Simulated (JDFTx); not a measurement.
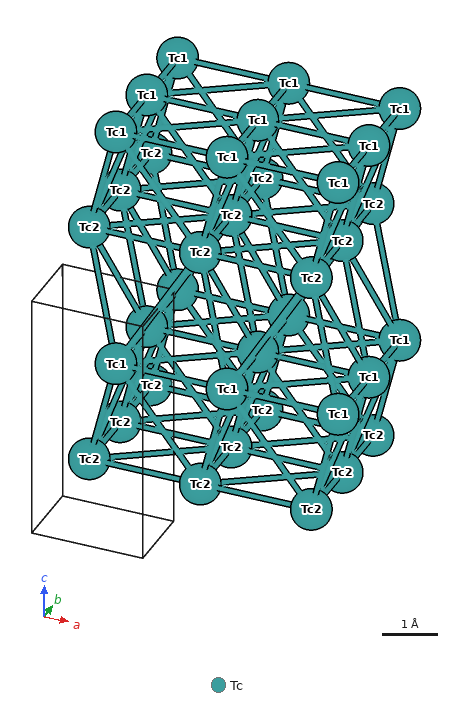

Figure 1. The structure as given in the input (ball-and-stick view of the cell of the calculation, repeated 3 × 3 × 2, seen slightly off an axis; atoms are numbered from 1 in the order of the input). An atom can appear more than once, as a periodic image.

# Electronic-structure run, with input and output: Tc

Tc (P6₃/mmc, 2 atoms in the cell), computed with Kohn-Sham DFT of a periodic cell, PBE, spin-orbit coupling, PseudoDojo-FR-PBE-0.4-standard, no spin polarisation (JDFTx 1.7.0 (patched build)).

The structure derives from an entry of the Crystallography Open Database.

What the program printed:
```
*************** JDFTx 1.7.0 (patched build) ***************

Input parsed successfully to the following command list (including defaults):
[... the input with its defaults ...]

---------- Initializing the Grid ----------
R =
[      5.17785     -2.58892            0  ]
[            0      4.48415            0  ]
[            0            0      8.31102  ]
unit cell volume = 192.967
G =
[    1.21347   0.700599         -0  ]
[          0     1.4012          0  ]
[          0         -0   0.756007  ]
Minimum fftbox size, Smin = [  44  44  72  ]
Chosen fftbox size, S = [  48  48  72  ]

---------- Initializing tighter grid for wavefunction operations ----------
R =
[      5.17785     -2.58892            0  ]
[            0      4.48415            0  ]
[            0            0      8.31102  ]
unit cell volume = 192.967
G =
[    1.21347   0.700599         -0  ]
[          0     1.4012          0  ]
[          0         -0   0.756007  ]
Minimum fftbox size, Smin = [  32  32  52  ]
Chosen fftbox size, S = [  32  32  54  ]

---------- Exchange Correlation functional ----------
Initalized PBE GGA exchange.
Initalized PBE GGA correlation.

---------- Setting up pseudopotentials ----------
Width of ionic core gaussian charges (only for fluid interactions / plotting) set to 0

Reading pseudopotential file 'pseudo/Tc.upf':
  'Tc' pseudopotential, 'PBE' functional
  Generated using ONCVPSP code by D. R. Hamann
  15 valence electrons, 6 orbitals, 10 projectors, 1001 radial grid points, with lMax = 2
    4S    l: 0   occupation:  2.0   eigenvalue: -2.695258
    4P    l: 1   occupation:  4.0   eigenvalue: -1.631452
    4P    l: 1   occupation:  2.0   eigenvalue: -1.739763
    4D    l: 2   occupation:  3.0   eigenvalue: -0.240653
    4D    l: 2   occupation:  2.0   eigenvalue: -0.251158
    5S    l: 0   occupation:  2.0   eigenvalue: -0.185322
  Core radius for overlap checks: 1.32 bohrs.

Initialized 1 species with 2 total atoms.

Folded 50 k-points by 1x1x1 to 50 k-points.

---------- Setting up k-points, bands, fillings ----------
No reducable k-points.
Computing the number of bands and number of electrons
Calculating initial fillings.
nElectrons:  30.000000   nBands: 44   nStates: 50

----- Setting up reduced wavefunction bases (one per k-point) -----
average nbasis = 2509.340 , ideal nbasis = 2508.716

---------- Setting up ewald sum ----------
Optimum gaussian width for ewald sums = 2.053838 bohr.
Real space sum over 1521 unit cells with max indices [  6  6  4  ]
Reciprocal space sum over 2057 terms with max indices [  5  5  8  ]

---------- Allocating electronic variables ----------
Reading n from file 'run.n' ... done
Initializing wave functions:  linear combination of atomic orbitals
Note: number of bands (44) exceeds available atomic orbitals (40)

----------- Band structure minimization -------------
Minimization will be done independently for each quantum number.

---- Minimization of quantum number:     0  [ +0.0000000 +0.0000000 +0.0000000 ]  0.020000000 ----
BandDavidson: Iter:   0  Eband: +0.263886093867532
BandDavidson: Iter:   1  Eband: +0.222978750894615  dEband: -4.090734e-02
BandDavidson: Iter:   2  Eband: +0.216428356658289  dEband: -6.550394e-03
BandDavidson: Iter:   3  Eband: +0.215927399282463  dEband: -5.009574e-04
[... 569 lines of inner loops ...]
BandDavidson: Iter:   6  Eband: +0.236930254441040  dEband: -2.637764e-06
BandDavidson: Iter:   7  Eband: +0.236929573382850  dEband: -6.810582e-07
BandDavidson: Converged (dEband<1.000000e-06)
	FillingsUpdate:  mu: +0.827013012  nElectrons: 30.000000
WARNING: these k-points are no uniform mesh, so that mu and the fillings of partly filled bands are only those of these points: take mu from the calculation that made the density or potential.

Dumping 'bands.eigStats' ...
	eMin: -1.622756 at state 17 ( [ +0.000000 +0.000000 +0.000000 ] spin 0 )
	HOMO: +0.826750 at state 2 ( [ +0.166667 +0.000000 +0.000000 ] spin 0 )
	mu  : +0.827013
	LUMO: +0.827494 at state 47 ( [ +0.333333 +0.333333 +0.166667 ] spin 0 )
	eMax: +1.421882 at state 14 ( [ +0.125000 +0.125000 +0.000000 ] spin 0 )
	HOMO-LUMO gap: +0.000744
	Optical gap  : +0.004532 at state 0 ( [ +0.000000 +0.000000 +0.000000 ] spin 0 )
Done!
```

This output came from the following input.

The input:
```
include Tc.lattice
coords-type Lattice
include Tc.ionpos

ion-species pseudo/Tc.upf
elec-cutoff 42 336
elec-ex-corr gga-PBE
elec-smearing Fermi 0.0018374661
elec-n-bands 44
spintype spin-orbit
electronic-minimize nIterations 30 energyDiffThreshold 1e-06
davidson-band-ratio 1.3
forces-output-coords Cartesian
include path.kpoints
symmetries none
fix-electron-density run.$VAR

dump-name bands.$VAR
dump End Ecomponents EigStats BandEigs Kpoints Forces
```

File Tc.lattice:
```
lattice \
    5.1778495815    -2.5889247907     0.0000000000 \
    0.0000000000     4.4841492746     0.0000000000 \
    0.0000000000     0.0000000000     8.3110154961
```

File Tc.ionpos:
```
ion Tc     0.6666666667     0.3333333333     0.7500000000 1
ion Tc     0.3333333333     0.6666666667     0.2500000000 1
```

File path.kpoints:
```
kpoint +0.0000000000 +0.0000000000 +0.0000000000 0.020000000000
kpoint +0.0833333333 +0.0000000000 +0.0000000000 0.020000000000
kpoint +0.1666666667 +0.0000000000 +0.0000000000 0.020000000000
kpoint +0.2500000000 +0.0000000000 +0.0000000000 0.020000000000
kpoint +0.3333333333 +0.0000000000 +0.0000000000 0.020000000000
kpoint +0.4166666667 +0.0000000000 +0.0000000000 0.020000000000
kpoint +0.5000000000 +0.0000000000 +0.0000000000 0.020000000000
kpoint +0.4444444444 +0.1111111111 +0.0000000000 0.020000000000
kpoint +0.3888888889 +0.2222222222 +0.0000000000 0.020000000000
kpoint +0.3333333333 +0.3333333333 +0.0000000000 0.020000000000
kpoint +0.2916666667 +0.2916666667 +0.0000000000 0.020000000000
kpoint +0.2500000000 +0.2500000000 +0.0000000000 0.020000000000
kpoint +0.2083333333 +0.2083333333 +0.0000000000 0.020000000000
kpoint +0.1666666667 +0.1666666667 +0.0000000000 0.020000000000
kpoint +0.1250000000 +0.1250000000 +0.0000000000 0.020000000000
kpoint +0.0833333333 +0.0833333333 +0.0000000000 0.020000000000
kpoint +0.0416666667 +0.0416666667 +0.0000000000 0.020000000000
kpoint +0.0000000000 +0.0000000000 +0.0000000000 0.020000000000
kpoint +0.0000000000 +0.0000000000 +0.1666666667 0.020000000000
kpoint +0.0000000000 +0.0000000000 +0.3333333333 0.020000000000
kpoint +0.0000000000 +0.0000000000 +0.5000000000 0.020000000000
kpoint +0.0714285714 +0.0000000000 +0.5000000000 0.020000000000
kpoint +0.1428571429 +0.0000000000 +0.5000000000 0.020000000000
kpoint +0.2142857143 +0.0000000000 +0.5000000000 0.020000000000
kpoint +0.2857142857 +0.0000000000 +0.5000000000 0.020000000000
kpoint +0.3571428571 +0.0000000000 +0.5000000000 0.020000000000
kpoint +0.4285714286 +0.0000000000 +0.5000000000 0.020000000000
kpoint +0.5000000000 +0.0000000000 +0.5000000000 0.020000000000
kpoint +0.4583333333 +0.0833333333 +0.5000000000 0.020000000000
kpoint +0.4166666667 +0.1666666667 +0.5000000000 0.020000000000
kpoint +0.3750000000 +0.2500000000 +0.5000000000 0.020000000000
kpoint +0.3333333333 +0.3333333333 +0.5000000000 0.020000000000
kpoint +0.2962962963 +0.2962962963 +0.5000000000 0.020000000000
kpoint +0.2592592593 +0.2592592593 +0.5000000000 0.020000000000
kpoint +0.2222222222 +0.2222222222 +0.5000000000 0.020000000000
kpoint +0.1851851852 +0.1851851852 +0.5000000000 0.020000000000
kpoint +0.1481481481 +0.1481481481 +0.5000000000 0.020000000000
kpoint +0.1111111111 +0.1111111111 +0.5000000000 0.020000000000
kpoint +0.0740740741 +0.0740740741 +0.5000000000 0.020000000000
kpoint +0.0370370370 +0.0370370370 +0.5000000000 0.020000000000
kpoint +0.0000000000 +0.0000000000 +0.5000000000 0.020000000000
kpoint +0.5000000000 +0.0000000000 +0.5000000000 0.020000000000
kpoint +0.5000000000 +0.0000000000 +0.3750000000 0.020000000000
kpoint +0.5000000000 +0.0000000000 +0.2500000000 0.020000000000
kpoint +0.5000000000 +0.0000000000 +0.1250000000 0.020000000000
kpoint +0.5000000000 +0.0000000000 +0.0000000000 0.020000000000
kpoint +0.3333333333 +0.3333333333 +0.0000000000 0.020000000000
kpoint +0.3333333333 +0.3333333333 +0.1666666667 0.020000000000
kpoint +0.3333333333 +0.3333333333 +0.3333333333 0.020000000000
kpoint +0.3333333333 +0.3333333333 +0.5000000000 0.020000000000
```

Command:
```bash
jdftx -c 1 -i bands.in -o bands.out
```

Summary:

- outcome: converged
- space group (tolerance 0.01 Å): P6₃/mmc (194)
- electrons treated: 30
- gap on the band path: 0.00 eV
- hardware: 1 thread of AMD EPYC (Zen 5), 32 GiB of memory available, shared host
- wall time: 31 s
- peak memory: 0.26 GiB
